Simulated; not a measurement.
```
Al Ni
1.0
     5.00912    0.00000    0.00000
    -2.50456    4.33802    0.00000
     0.00000    0.00000    4.04026
Al Ni
2 6
Direct
  0.66667 0.33333 0.25000
  0.33333 0.66667 0.75000
  0.32852 0.16426 0.75000
  0.83574 0.16426 0.75000
  0.83574 0.67148 0.75000
  0.67148 0.83574 0.25000
  0.16426 0.83574 0.25000
  0.16426 0.32852 0.25000
```

Space group P6₃/mmc; a cell that goes back to a database of computed crystals (as listed there, or changed since), not necessarily the ambient phase; spin-polarised.

All numbers below come from DFT PBEsol, scalar-relativistic, plane waves, PAW.

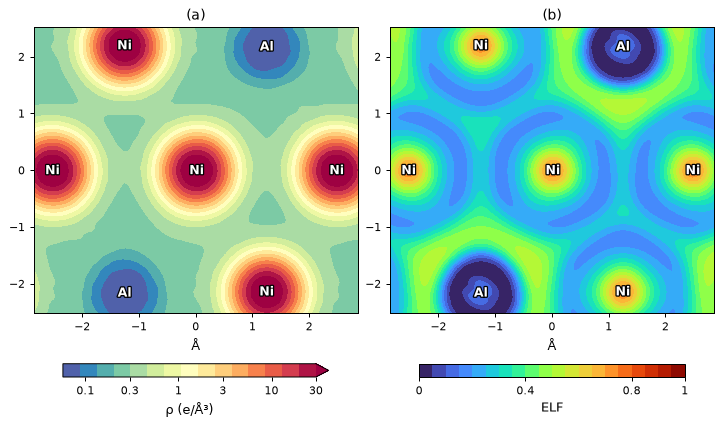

AlNi$_{3}$. (a) valence charge density (pseudo); (b) ELF on the (001) plane of the conventional cell.

The density is the valence pseudo-density of a PAW calculation; it isn't the true density close to the nuclei.

Q: Interpret the plot.

A:
- Atoms in the plane: Al and Ni.
- Ni–Ni (2.47 Å): the density is about 0.35 e/Å³ at the midpoint; the ELF is about 0.25 at the midpoint: no shared electron pair shows on this line.
- Al–Ni (2.50 Å): ρ at the midpoint is about 0.3 e/Å³; the ELF is about 0.40 at the midpoint.
- Ni–Ni (2.54 Å): ρ is about 0.34 e/Å³ halfway; the ELF is about 0.30 at the midpoint (no shared electron pair shows on this line).
- Between the atoms the lowest density in this plane is 0.23 e/Å³.
- The features right at Ni lie inside the PAW spheres, where the map follows smoothed inner orbitals and isn't to be read closely.

Q: Does the calculation make it a metal, or give it a gap?

A: It is metallic or semimetallic at this level of theory: no gap opens.

Cost: the PBEsol single point behind this (8 atoms in its input) took 94 s of wall time on 2 threads of Intel Xeon Platinum 8488C (Sapphire Rapids), with a peak memory of 1.1 GiB. Launch command: `dft run input.yaml --threads 2 --pin off --max-ram 5120MiB --backend cpu --events-out ev --progress --plain --runs-dir out`. The host was shared with other jobs. The program was a development build.
